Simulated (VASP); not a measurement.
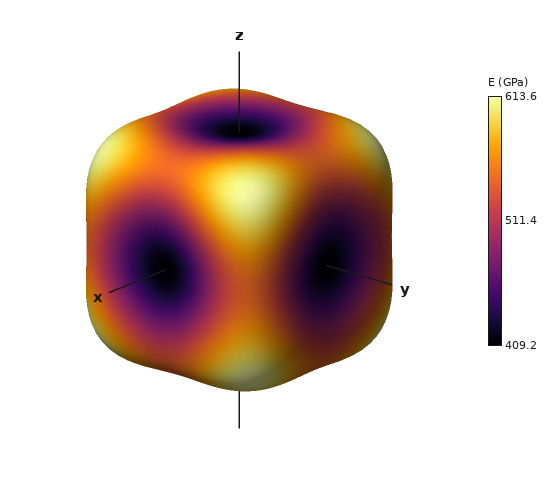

Plotted: Young's modulus as a surface whose radius and colour give its value in each direction for GaN, space group Fm-3m (No. 225).

Structure:
```xyz
2
Lattice="0.0000 2.0750 2.0750 2.0750 0.0000 2.0750 2.0750 2.0750 0.0000" Properties=species:S:1:pos:R:3 pbc="T T T"
Ga    0.0000    0.0000    0.0000
N     2.0750    2.0750    2.0750
```

Computed with VASP 6.6.1: plane-wave DFT, no spin polarisation; elastic constants in Voigt order on the axes of the given cell. Level: LDA.

k mesh 14×14×14; occupations Gaussian; smearing width 0.02 eV; potentials VASP PAW LDA potentials, recommended; wave cutoff 350 eV; read at relaxed cell.

The cell shown is the relaxed one, at which the result was read.

How anisotropic is Young's modulus?

Answer. Over all directions E runs from 409 to 614 GPa, a ratio of 1.50.

What is E along the Cartesian axes and along their diagonal?

Answer. E is 409 GPa along x, y and z alike, and 614 GPa along the body diagonal x + y + z.

Timing: the LDA elastic-constant run behind this (2 atoms in its input) took 4.3 min on one MPI rank of Intel Xeon 6975P-C (Granite Rapids). Command: `mpirun -np 1 vasp_std > vasp.out`. The host was shared with other jobs.
